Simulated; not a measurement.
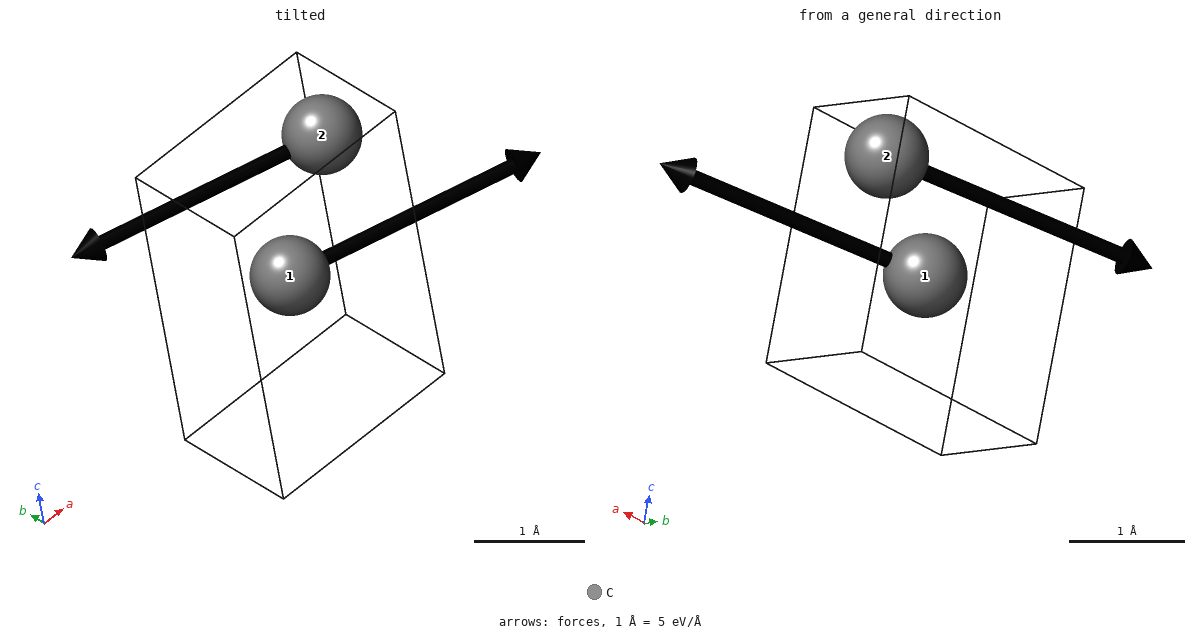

The image is a spheres-only drawing of a crystal, viewed slightly off an axis and from a general direction. One simulation cell is framed, with atoms on its boundary repeated. The arrows are the computed forces on the atoms.

System: C. Results below were computed with DFT PBEsol, scalar-relativistic, plane waves, PAW; the settings were wavefunction cutoff 420 eV, k-mesh 12×12×12, Gaussian smearing of 0.02 eV, no spin polarisation.

**Judging by the arrows, is the geometry relaxed?**

No. The atoms still feel forces of up to about 11 eV/Å, far above a usual threshold of 0.01 to 0.03 eV/Å.

**Name the atom under the greatest force.**

C1 and C2, about 11 eV/Å.

Provenance: a structure as deposited in the Crystallography Open Database. The cell was then strained or its atoms displaced on purpose. The program was used for an electronic-structure calculation on it.

Time and hardware: the PBEsol single point behind this (2 atoms in its input) took 4.4 s on one thread (processor not recorded). The program was a development build.
